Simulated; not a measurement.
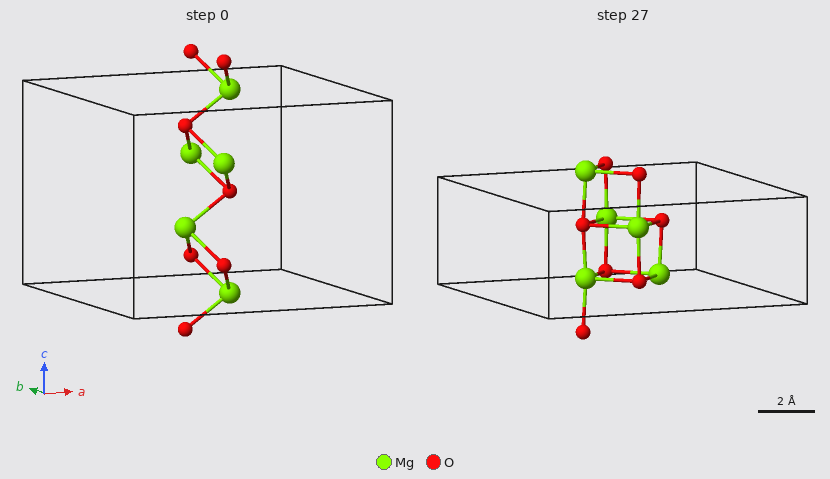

The structure of a wire of composition MgO before (left) and after (right) a relaxation, at one scale.

Style: ball-and-stick. Shown: the cell of the calculation, with the vacuum cut short, slightly off an axis.

Case: wire along [1 1 1], 8 atoms a period.

Theory: DFT PBE, scalar-relativistic, plane waves, PAW. Set-up: plane-wave cutoff 420 eV; k-point mesh 1 × 1 × 5; occupations gaussian; smearing width 0.05 eV; no spin polarisation; cell relaxed at fixed a, b, alpha, beta, gamma; force threshold 0.02 eV/Å; at most 45 steps.

Summarise the run.

Answer. The largest moves relative to the structure's centre, 2.39 Å, are those of Mg atoms. By element the largest moves are Mg 2.39 Å, O 0.93 Å. Along the periodic axis the drawn cell goes c 7.368 → 3.881 Å (−47.3 %). Among the contacts that change: Mg–O 6.381 → 1.944 Å, Mg–Mg 5.210 → 2.805 Å, Mg–O 3.684 → 1.944 Å, Mg–Mg 3.008 → 2.804 Å. New near contacts form, among them: Mg–O (3.68 → 1.94 Å), Mg–O (6.38 → 1.94 Å). Bond angles that change, for instance: Mg–O–Mg 90.0° → 85.9°, O–Mg–O 90.0° → 94.1°, Mg–O–Mg 90.0° → 87.7°. Over 25 accepted moves (27 points after the start) the energy falls by 12.727 eV per cell of the calculation. The largest force component goes from 3.1 to 0.0011 eV/Å. At 2 points the geometry stayed and the basis and grid were re-selected for the new cell (energy shift of 18.6 meV per cell of the calculation at most each time).

The PBE cell relaxation behind this (8 atoms in its input) took 2.6 min of wall time on 4 threads of Arm Neoverse N1, with a peak memory of 1 GiB. Launch command: `dft run input.yaml --threads 4 --pin off --max-ram 11264MiB --backend cpu --events-out ev --progress --plain --runs-dir out`. The host was shared, and the program was a development build.
